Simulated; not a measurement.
The input:

```yaml
crystal:
  lattice:
    - [6.2057, 0.0, 0.0]
    - [0.0, 6.2057, 0.0]
    - [0.0, 0.0, 6.2057]
  atoms:
    - { symbol: Cs, position: [0.0, 0.0, 0.0] }
    - { symbol: I, position: [0.5, 0.5, 0.0] }
    - { symbol: I, position: [0.5, 0.0, 0.5] }
    - { symbol: I, position: [0.0, 0.5, 0.5] }
    - { symbol: Sn, position: [0.5, 0.5, 0.5] }
hamiltonian:
  xc: blyp
  pseudopotentials: { kind: paw }
kpoints:
  mp_grid: { grid: [5, 5, 5] }
  band_path:
    path:
      - [[0.0, 0.0, 0.0], [0.0, 0.5, 0.0], [0.5, 0.5, 0.0], [0.0, 0.0, 0.0], [0.5, 0.5, 0.5], [0.0, 0.5, 0.0]]
      - [[0.5, 0.5, 0.0], [0.5, 0.5, 0.5]]
    npoints: 14
scf:
  occupations: { method: fermi_dirac, width: 0.05 }
  n_extra_bands: 12
output:
  forces: true
  stress: true
  eigenvalues: true
  fatbands: false
```

System: cubic perovskite-type CsSnI₃, space group Pm-3m (No. 221), 5 atoms in the cell.

Level of theory: BLYP, built-in PAW, no spin polarisation, no spin-orbit coupling, 5×5×5 k mesh, 420 eV cutoff, Fermi-Dirac smearing of 0.05 eV.

Predict the main features of the band structure. The path is Γ–X–M–Γ–R–X|M–R.

The bands leave a gap. The gap along this path is 0.47 eV and direct: both edges lie at R. The top valence level at R is a single band, not degenerate (spin aside). The top valence band spans 2.1 eV and the lowest conduction band 2.6 eV. The direct gaps are 4.38 eV at Γ, 1.65 eV at M and 2.71 eV at X.

The cell was measured hot, at 500 K. Spin-orbit coupling is left out, which matters for I and Sn. The PAW data sets were made with another functional. LDA, GGA and most meta-GGA functionals understate gaps. CsSnI3 is cubic only at high temperature; at room temperature it is distorted.

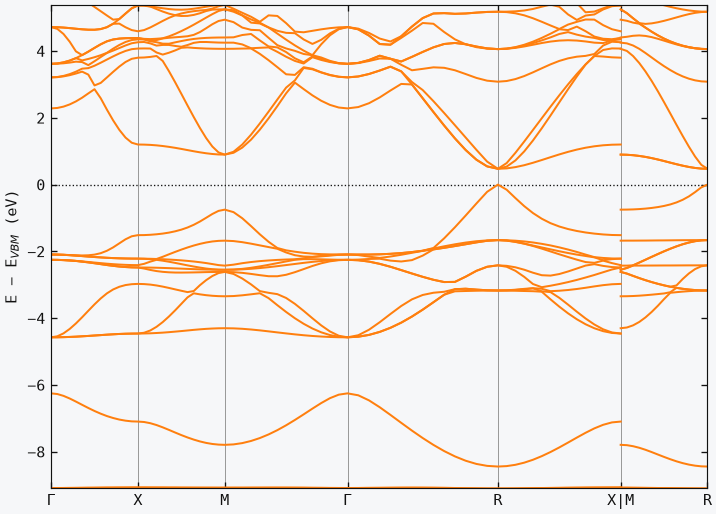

Band structure. Energies are counted from the top of the valence band.

Timing: the BLYP band structure behind this (5 atoms in its input) took 8.3 s of wall time on 2 threads of Intel Xeon 6975P-C (Granite Rapids), with a peak memory of 0.82 GiB. The command was `dft run input.yaml --threads 2 --pin off --max-ram 5632MiB --backend cpu --events-out ev --progress --plain --runs-dir out`. The host was shared, so the time is rough. The program was a development build.
